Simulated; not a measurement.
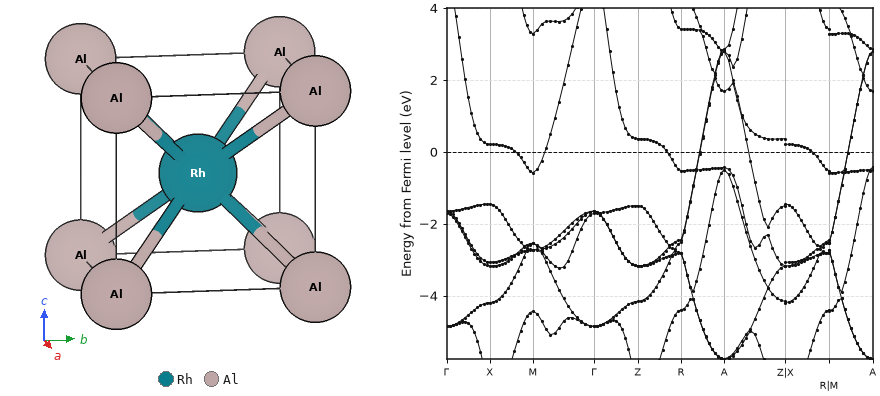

Band structure, beside the structure. Energies are counted from the Fermi level.

System: RhAl, space group P4/mmm, 2 atoms in the cell.

```xyz
2
Lattice="3.0071 0.0000 0.0000 0.0000 3.0071 0.0000 0.0000 0.0000 2.9773" Properties=species:S:1:pos:R:3 pbc="T T T"
Rh    1.5035    1.5035    1.4887
Al    0.0000    0.0000    0.0000
```

Computed with an electronic-structure code: PBEsol, built-in PAW, no spin polarisation, no spin-orbit coupling, 7×7×8 k mesh, 420 eV cutoff, Fermi-Dirac smearing of 0.05 eV.

**Metal, semiconductor or insulator?**

A metal: 2 bands cross the Fermi level along this path.

**On which lines of the path do bands cross the Fermi level?**

Bands cross the Fermi level on X–M, M–Γ, Z–R, R–A, A–Z, X–R and M–A, and not on Γ–X and Γ–Z.

The PAW data sets were made with another functional. The k mesh is thin for a metal, so its Fermi level is uncertain by some hundredths of an eV. The cell is under a strain of +1 % (biaxial). The cell is at −5 GPa in this functional. The cell comes from a database of computed structures, and whether it is the stable form of this composition wasn't checked.

The PBEsol band structure behind this (2 atoms in its input) took 1.9 s of wall time on 2 threads of Arm Neoverse V1, with a peak memory of 0.28 GiB. Launch command: `dft run input.yaml --threads 2 --pin off --max-ram 5632MiB --backend cpu --events-out ev --progress --plain --runs-dir out`. The host was shared with other jobs. The program was a development build.
